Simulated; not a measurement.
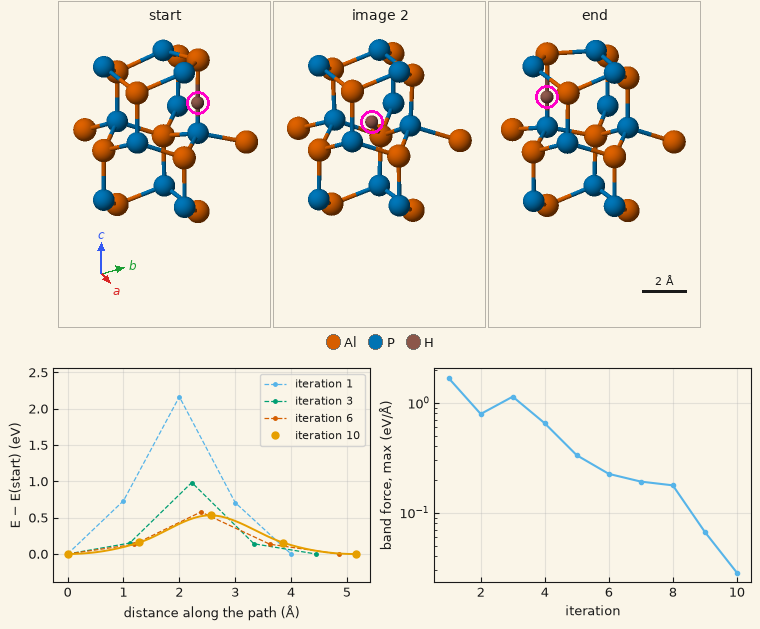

A search for the minimum-energy path of a defect cell of composition Al16P16H (cell charge +1) (33 atoms in the cell) by the nudged elastic band. Images are numbered from 0 (start) to 4 (end). The plot follows the band through its iterations. Style: ball-and-stick. Shown: the atoms within 4.9 Å of the middle of the path, slightly off an axis. The moving atom is ringed, with any periodic copies. Bonds to atoms that aren't drawn are left out.

Computed with DFT PBEsol, scalar-relativistic, plane waves, PAW. Settings: plane-wave cutoff 420 eV; k-point mesh 2 × 2 × 2; Gaussian smearing 0.02 eV; 3 movable images; climbing image.

Did the band converge, and can the barrier be trusted?

Answer. The run is converged, with reservations. The band converged in 10 iterations. The largest component of the band force went from 1.7 to 0.028 eV/Å. The climbing image converged on the top of the path. Its curvatures weren't checked. The first iteration put the highest image at 2.17 eV. The barrier is about 0.53 eV in both directions, with image 2 at the top; the ends have the same energy.

Limits of the set-up: the periodic images lie only 7.7 Å apart, so the values are limited by the cell's size; the cell is charged, on a uniform background, and energies carry no finite-size correction.

The run took 5.5 min on 4 threads of Arm Neoverse V1 (shared host), peak memory 2.9 GiB.
